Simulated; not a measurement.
System: BaSi2, space group P-3m1, 3 atoms in the cell, BaSi2 type.

```
Ba Si
1.0
     4.04700    0.00000    0.00000
    -2.02350    3.50480    0.00000
     0.00000    0.00000    5.33000
Ba Si
1 2
Direct
  0.00000 0.00000 0.00000
  0.33333 0.66667 0.43200
  0.66667 0.33333 0.56800
```

Level of theory: DFT PBE, spin-orbit coupling, plane waves, PAW, 8×8×6 k mesh, 420 eV cutoff, Gaussian smearing of 0.05 eV.

What will the band structure look like? The path is Γ–M–K–Γ–A–L–H–A|L–M|H–K.

A metal: 4 spinor bands cross the Fermi level along this path (the two partners of a degenerate pair count as two). The last band that the electron count would fill rises to 0.69 eV above the Fermi level between H and A, leaving holes there, and the next band dips to 0.41 eV below it between L and M, holding electrons: an overlap of 1.10 eV. Bands cross the Fermi level on Γ–M, M–K, Γ–A, A–L, H–A and L–M, and not on K–Γ, L–H and H–K.

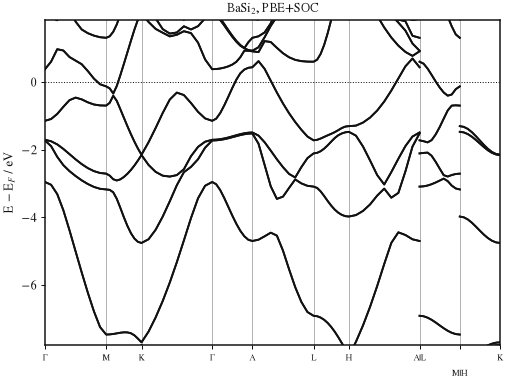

Band structure. Energies are counted from the Fermi level.

The PBE single point with spin-orbit coupling behind this (3 atoms in its input) took 16 s (wall time) on 4 threads of Intel Xeon 6975P-C (Granite Rapids), with a peak memory of 0.67 GiB. The host was shared, and the program was a development build.
